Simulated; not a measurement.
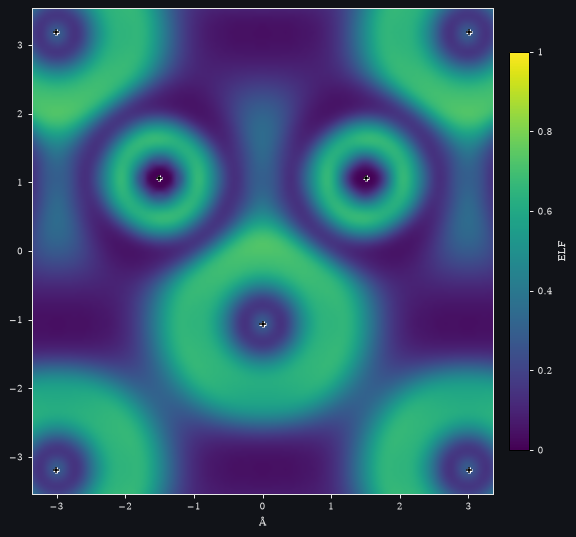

The electron localisation function on a plane through atoms (crosses mark nuclei in the plane).

Method: Kohn-Sham DFT of a periodic cell, PBE, built-in PAW.

Candidates:
A. Si, a = 3.83 Å, b = 3.83 Å, c = 6.33 Å, α = 90.00°, β = 90.00°, γ = 120.00°. Space group P6₃/mmc; a cell that goes back to a database of computed crystals (as listed there, or changed since), not necessarily the ambient phase.
B. TiAs, a = 3.68 Å, b = 3.68 Å, c = 6.02 Å, α = 90.00°, β = 90.00°, γ = 120.00°. Space group P6₃/mmc; a cell that goes back to a database of computed crystals (as listed there, or changed since), not necessarily the ambient phase.
C. PtS, a = 3.49 Å, b = 3.49 Å, c = 6.12 Å, α = 90.00°, β = 90.00°, γ = 90.00°. Space group P4₂/mmc; a cell that goes back to a database of computed crystals (as listed there, or changed since), not necessarily the ambient phase; computed pressure about 3 GPa in this cell.

Which system is this?

Candidate B: TiAs on the (110) plane of the conventional cell, which holds As and Ti. Ti–As (2.60 Å): the ELF is about 0.45 at the midpoint.

Time and hardware: 3 timed runs behind this (PBE single point; inputs of 4 atoms) needed 1.6 to 3.9 s of wall time each, on one thread of Intel Xeon at 2.3 GHz. Launch command: `dft run input.yaml --threads 1 --pin off --max-ram 3584MiB --backend cpu --events-out ev --progress --plain --runs-dir out`. The hosts were shared, so the times are rough. The program was a development build.
